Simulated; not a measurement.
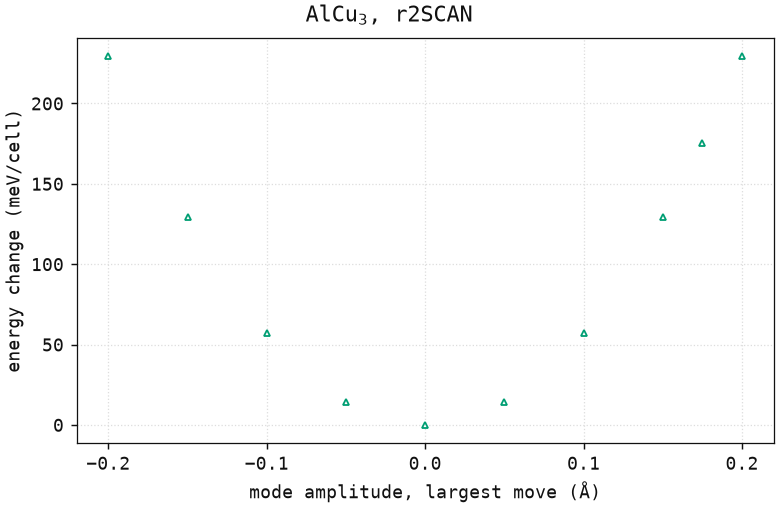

Plotted: energy change against mode amplitude for AlCu₃, space group Fm-3m (No. 225).

Structure:
```xyz
4
Lattice="0.0000 2.8907 2.8907 2.8907 0.0000 2.8907 2.8907 2.8907 0.0000" Properties=species:S:1:pos:R:3 pbc="T T T"
Al    0.0000    0.0000    0.0000
Cu    2.8907    2.8907    2.8907
Cu    1.4453    1.4453    1.4453
Cu    4.3360    4.3360    4.3360
```

Displacement pattern for amplitude 1 (x, y, z for each atom, in the order of the cell):
| atom | x | y | z |
| --- | --- | --- | --- |
| Al1 | 1.00 | 0.00 | 0.00 |
| Cu2 | 0.06 | 0.00 | 0.00 |
| Cu3 | −0.24 | 0.00 | 0.00 |
| Cu4 | −0.24 | 0.00 | 0.00 |

Computed with an electronic-structure code: a normal mode of the cell frozen into a crystal at growing amplitude, by plane-wave density functional theory with PAW datasets, free energies less that of the undisturbed cell, pressure positive in compression; scalar-relativistic. Level: r2SCAN, no spin polarisation.

- wave cutoff: 500 eV
- k mesh: 14×14×14
- occupations: Gaussian
- smearing width: 0.15 eV
- k shift: (0, 0, 0) (mesh steps)
- start: relaxed

The points at mode amplitude −0.15, −0.05, 0.1 and 0.2 follow from computed ones by symmetry.

From this curve and the settings, what does the calculation give for the force along the mode and pressure at the same points?

The force along the mode falls from 2.29 eV/Å at mode amplitude −0.200 Å to −2.29 eV/Å at 0.200 Å, and changes sign near 0.000 Å. The pressure goes from 2.325 GPa at mode amplitude −0.200 Å to 2.325 GPa at 0.200 Å, not monotonically, with a low of 0.045 GPa at 0.000 Å.

| mode amplitude, largest move (Å) | force along the mode (eV/Å) | pressure (GPa) |
| --- | --- | --- |
| −0.200 | 2.29 | 2.325 |
| −0.150 | 1.72 | 1.334 |
| −0.100 | 1.15 | 0.620 |
| −0.050 | 0.57 | 0.189 |
| 0.000 | 0.00 | 0.045 |
| 0.050 | −0.57 | 0.189 |
| 0.100 | −1.15 | 0.620 |
| 0.150 | −1.72 | 1.334 |
| 0.175 | −2.00 | 1.796 |
| 0.200 | −2.29 | 2.325 |

Cost: 6 of the runs behind this (r2SCAN single point; inputs of 4 atoms) needed 28 to 96 s of wall time each (median 76 s), on 2 threads of Intel Xeon at 2.5 GHz (Skylake/Cascade Lake). Launch command: `dft run input.yaml --threads 2 --pin off --max-ram 5120MiB --backend cpu --events-out ev --progress --plain --runs-dir out`. The hosts were shared, so the times are rough. The program was a development build.
